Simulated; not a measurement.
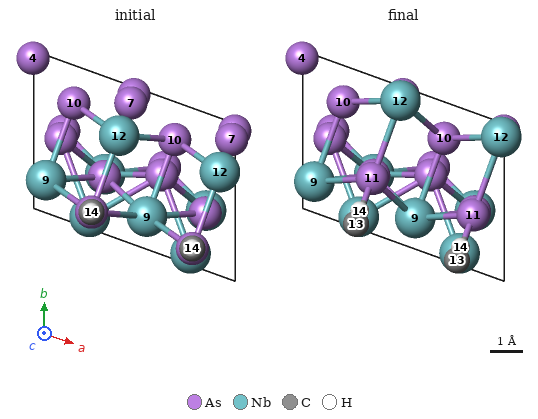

The structure of a slab of composition Nb4As8HC (cut from the C2/m phase) before (left) and after (right) a constrained relaxation, at one scale.

Style: ball-and-stick. Shown: the 2 × 1 repeat of the cell, outlined in the plane, without the vacuum, along the c axis.

Case: CH put at a top As site. The slab is the (0 0 1) face of NbAs2 with CH on it. 6 atoms are held fixed.

Theory: DFT PBE, scalar-relativistic, plane waves, PAW. Settings: plane-wave cutoff 420 eV; k-point mesh 9 × 6 × 1; occupations gaussian; smearing width 0.1 eV; no spin polarisation; dipole correction; atoms relaxed in a fixed cell; force threshold 0.03 eV/Å; at most 70 steps.

What changed between the two?

The energy falls by 3.780 eV per cell of the calculation in 13 accepted moves (14 points after the start). The largest force component goes from 2.9 to 0.016 eV/Å. 1 step only repeated the SCF at the same geometry. The largest move is that of a Nb atom, 1.32 Å at 64° to the normal (+c side). Largest moves by element: Nb 1.32 Å, As 1.16 Å, C 0.82 Å, H 0.80 Å. The lattice vectors keep their values. Some distances before and after: C–Nb 3.590 → 2.065 Å, As–As 4.161 → 3.101 Å, As–As 2.779 → 3.215 Å, Nb–Nb 3.257 → 2.908 Å. New bonds form, among them: C–Nb (3.59 → 2.06 Å), C–Nb (3.59 → 2.08 Å). Among the angles between lasting bonds that change: As–C–H 180.0° → 111.7°, Nb–As–Nb 74.3° → 112.8°, As–Nb–As 106.7° → 68.5°.

Limits of the set-up: the periodic images lie only 3.4 Å apart, so the values are limited by the cell's size.

The PBE relaxation behind this (14 atoms in its input) took 15 min (wall time) on 4 threads of Arm Neoverse V1, with a peak memory of 2.2 GiB. The command was `dft run input.yaml --threads 4 --pin off --max-ram 10240MiB --backend cpu --events-out ev --progress --plain --runs-dir out`. The host was shared, so the time is rough. The program was a development build.
